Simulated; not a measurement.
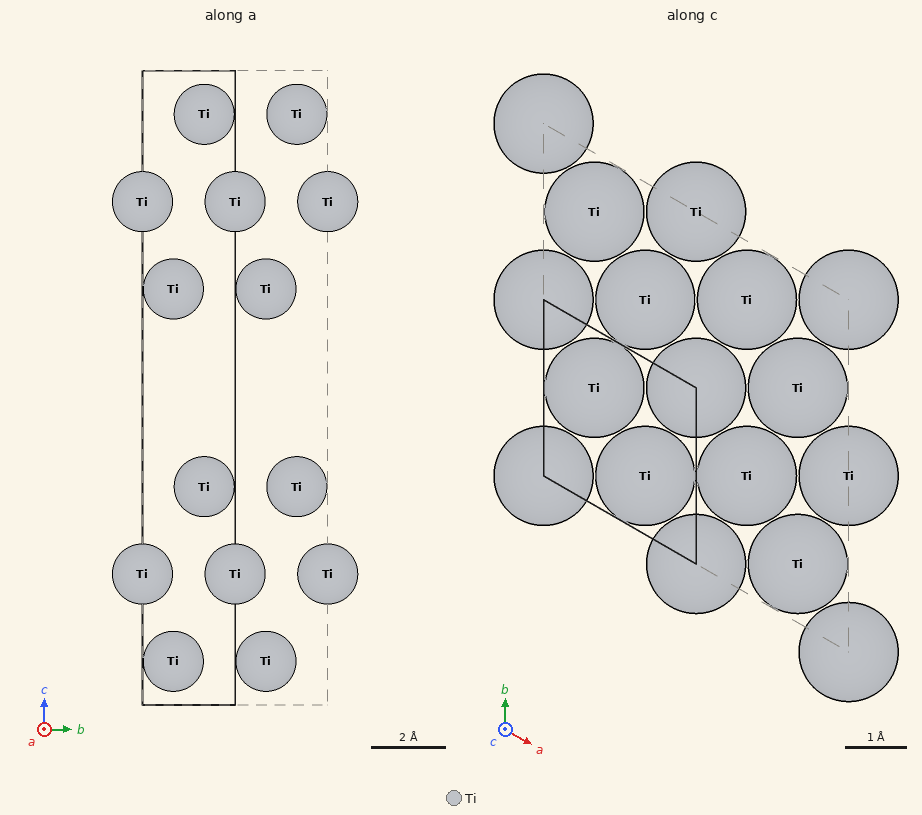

This spheres-only model is shown along the a axis and along the c axis. The structure is repeated 2×2×1 times; solid lines mark one conventional unit cell.

Ti, space group P-3m1 (No. 164), a = 2.91 Å, b = 2.91 Å, c = 17.24 Å, α = 90.00°, β = 90.00°, γ = 120.00°.

Results below were computed with DFT r2SCAN, scalar-relativistic, plane waves, PAW; the settings were an energy cutoff of 500 eV, k-points about 0.11 Å⁻¹ apart, Gaussian smearing of 0.15 eV, no spin polarisation.

Question: Predict the gap.

Answer: No gap: in this calculation bands cross the Fermi level.

Question: What pressure does the calculation give for this cell?

Answer: The computed pressure is -2.5 GPa (stretched: it would shrink).

The initial geometry was a structure as deposited in the Crystallography Open Database. The crystal was then opened or pressed together across a cut. A calculation with the program used it as input.

Time and hardware: the r2SCAN single point behind this (6 atoms in its input) took 43 s (wall time) on 2 threads of Intel Xeon 6975P-C (Granite Rapids), with a peak memory of 1.6 GiB. The host was shared, and the program was a development build.
